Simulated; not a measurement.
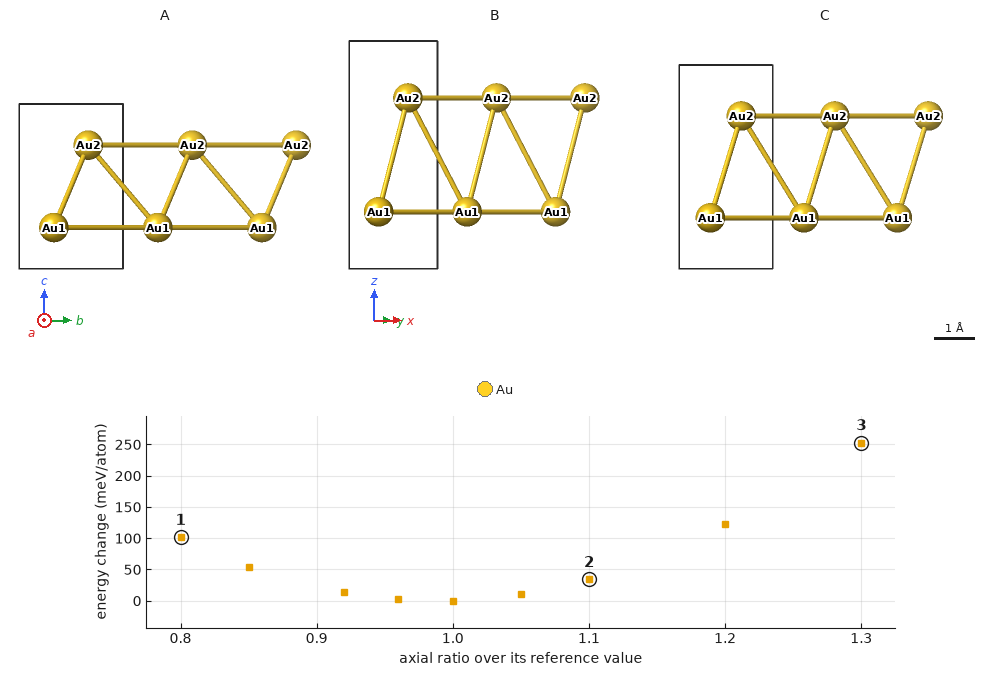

Energy scan for solid Au (Cmcm), in which the ratio of the cell's length along z to its lengths across, counted as 1 for the reference, is changed at fixed volume (a c/a path), with the atoms kept at their fractional coordinates. x, y and z are the Cartesian axes of the input. The frames are shuffled; the numbered points of the plot belong to them. The picture is a ball-and-stick view of the cell of the calculation, repeated 2 × 3 × 1 with one cell outlined, seen along the a axis.

All numbers below come from DFT r2SCAN, scalar-relativistic, plane waves, PAW. (plane-wave cutoff 500 eV; k-point mesh 22 × 22 × 12; occupations gaussian; smearing width 0.15 eV; no spin polarisation). Energies (free energies at the smearing named) are counted from the cell as listed in its source, which wasn't relaxed.

Match the frames to the points.

Answer. Point 1 is frame A (the relative ratio 0.80, 101.5 meV/atom); 2 is frame C (the relative ratio 1.10, 34.0 meV/atom); 3 is frame B (the relative ratio 1.30, 253.0 meV/atom). The lowest computed point lies at the relative ratio 1.00 (0.0 meV/atom). At the ends of the scan the energy is 101.5 meV/atom (0.80) and 253.0 meV/atom (1.30). The distortion keeps the space group Cmcm. At the relative ratio 1.30 the cell of the drawing goes a 2.920 → 2.675 Å, b 2.920 → 2.675 Å, c 4.893 → 5.828 Å.

Timing: 8 of the runs behind this (r2SCAN single point; inputs of 2 atoms) needed 30 to 92 s of wall time each (median 83 s), on one thread of Intel Xeon 6975P-C (Granite Rapids) or Intel Xeon Platinum 8259CL (Skylake/Cascade Lake). Launch command: `dft run input.yaml --threads 1 --pin off --max-ram 2560MiB --backend cpu --events-out ev --progress --plain --runs-dir out`. The hosts were shared with other jobs. The program was a development build.
